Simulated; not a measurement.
Input

```
crystal:
  lattice:
    - [-2.158799, 2.158799, 4.760484]
    - [2.158799, -2.158799, 4.760484]
    - [2.158799, 2.158799, -4.760484]
  atoms:
    - { symbol: Ga, position: [0.75, 0.25, 0.5] }
    - { symbol: Ga, position: [0.25, 0.75, 0.5] }
    - { symbol: Ga, position: [0.5, 0.5, 0.0] }
    - { symbol: Sb, position: [0.0, 0.0, 0.0] }
basis:
  ecutwfc: 420
kpoints:
  mp_grid: { grid: [14, 14, 14] }
hamiltonian:
  xc: pbesol
scf:
  occupations: { method: gaussian, width: 0.1 }
output:
  forces: true
  stress: true
  eigenvalues: true
  populations: true
  write_density: true
  write_potential: true
  elf: true
  volumetric_format: npy
```

Run with:

```sh
dft run input.yaml --threads 1 --pin off --max-ram 2560MiB --backend cpu --events-out ev --progress --plain --runs-dir out
```

Below, planes, directions and counts refer to the conventional cell (a = 4.32 Å, b = 4.32 Å, c = 9.52 Å, α = 90.00°, β = 90.00°, γ = 90.00°).

Space group I4/mmm; a cell that goes back to a database of computed crystals (as listed there, or changed since), not necessarily the ambient phase; computed pressure about −3 GPa in this cell.

All numbers below come from an electronic-structure code, DFT PBEsol, scalar-relativistic, plane waves, PAW.

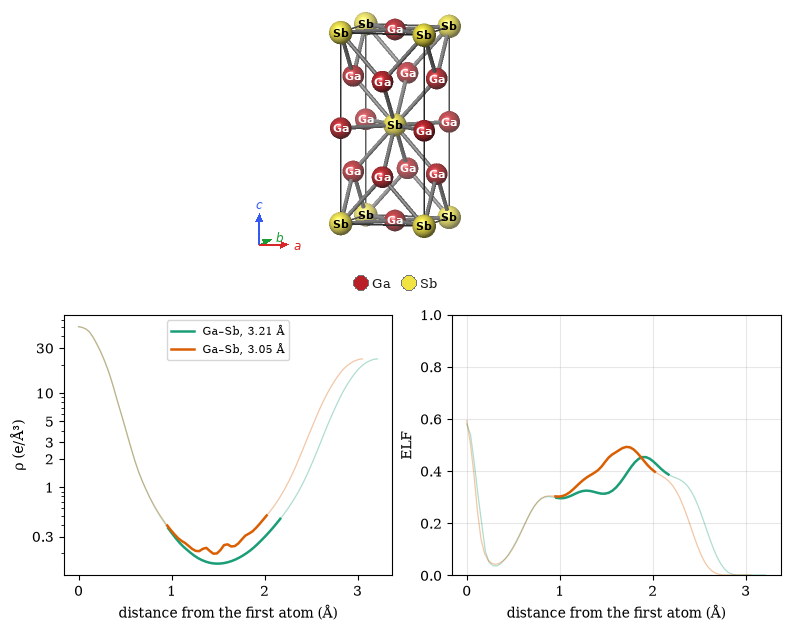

Ga3Sb. Valence charge density (pseudo) and electron localisation function along straight lines between neighbouring atoms. Thin, pale parts lie inside the atomic spheres. The structure is drawn too.

Core electrons are frozen (PAW), and the valence fields are smoothed inside the atomic spheres.

### What can be read from the curves?

Ga–Sb (3.21 Å): the density is about 0.16 e/Å³ at the midpoint; the ELF is about 0.35 at the midpoint.
Ga–Sb (3.05 Å): the density is about 0.22 e/Å³ at the midpoint; the ELF is about 0.45 at the midpoint.

A run of the PBEsol single point behind this (4 atoms in its input) took 44 s of wall time on one thread of Intel Xeon Platinum 8488C (Sapphire Rapids), with a peak memory of 0.77 GiB. The host was shared with other jobs. The program was a development build.
